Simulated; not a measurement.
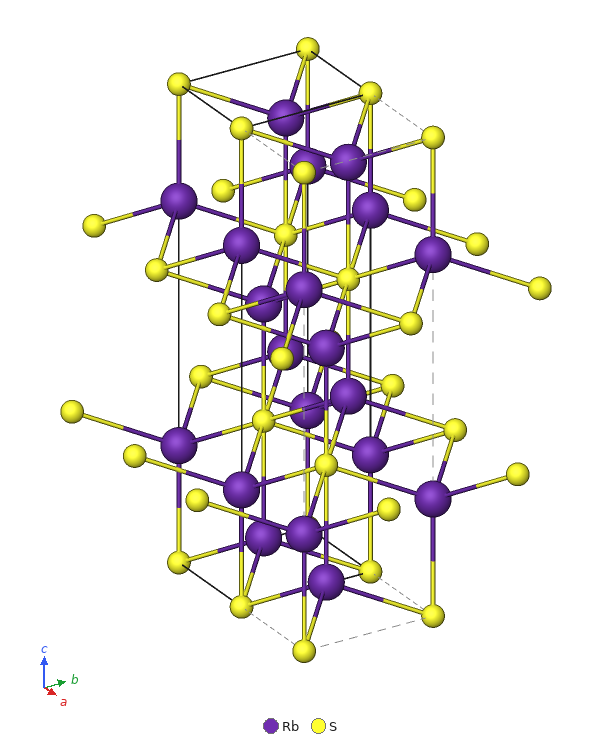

The crystal in a ball-and-stick representation, seen from a general direction. Solid lines give the conventional unit cell, repeated here 2×1×1 times. Some atoms of the next cells are drawn as well.

Rb2S, space group R-3m (No. 166), a = 5.40 Å, b = 5.40 Å, c = 13.61 Å, α = 90.00°, β = 90.00°, γ = 120.00°.

Results below were computed with DFT PBEsol, scalar-relativistic, plane waves, PAW; the settings were a cutoff energy of 420 eV, k-points about 0.24 Å⁻¹ apart, Gaussian smearing of 0.02 eV, no spin polarisation.

Is it conducting or gapped at this level?

A semiconductor at this level, with a gap of 1.96 eV on the k-mesh (the true edges may lie between mesh points, so the gap can be somewhat smaller).

Would the cell expand or shrink if it could?

The computed pressure is -0.2 GPa (stretched: it would shrink).

Origin of the cell: a structure as deposited in the Crystallography Open Database. The cell was then strained or its atoms displaced on purpose. It was run through an electronic-structure code as a DFT input.

Time and hardware: the PBEsol single point behind this (3 atoms in its input) took 6.1 s of wall time on one thread (processor not recorded). The program was a development build.
